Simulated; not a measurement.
Take the following structure.

```
C
1.0
     2.45573    0.00000    0.00000
    -1.22786    2.12672    0.00000
     0.00000    0.00000   21.51844
C
12
Direct
  0.66667 0.33333 0.25231
  0.00000 0.00000 0.25231
  0.66667 0.33333 0.08102
  0.00000 0.00000 0.08102
  0.33333 0.66667 0.58565
  0.66667 0.33333 0.58564
  0.33333 0.66667 0.41436
  0.66667 0.33333 0.41435
  0.00000 0.00000 0.91898
  0.33333 0.66667 0.91898
  0.00000 0.00000 0.74769
  0.33333 0.66667 0.74769
```

Give a crystallographic description of this input.

The element is carbon. Its lattice is rhombohedral (trigonal R), its space group R-3m (No. 166). The cell holds twelve atoms. The neighbours of C are three C in a trigonal planar arrangement at 1.42 Å. The contacts within bonding distance build C layers parallel to (001).

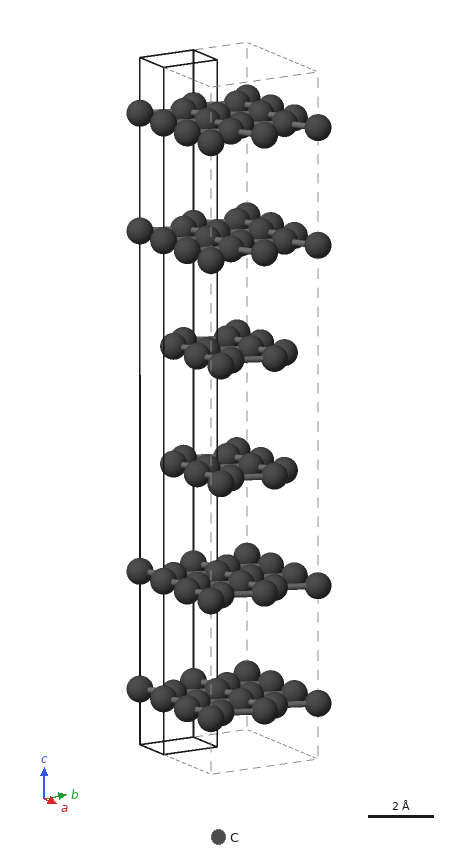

We look at a ball-and-stick model of the crystal slightly off an axis. The conventional unit cell (solid box) is repeated to 3×2×1 cells. Colours: carbon dark grey.

The structure was taken from a structure listed in the Materials Project. Later steps of the study changed the cell or its atoms. The atoms were relaxed in a fixed cell with DFT r2SCAN, scalar-relativistic, plane waves, PAW.

The r2SCAN relaxation behind this (12 atoms in its input) took 2.4 min on one thread of Intel Xeon at 2.5 GHz (Skylake/Cascade Lake), with a peak memory of 0.74 GiB. The command was `dft run input.yaml --threads 1 --pin off --max-ram 2560MiB --backend cpu --events-out ev --progress --plain --runs-dir out`. The host was shared, so the time is rough. The program was a development build.
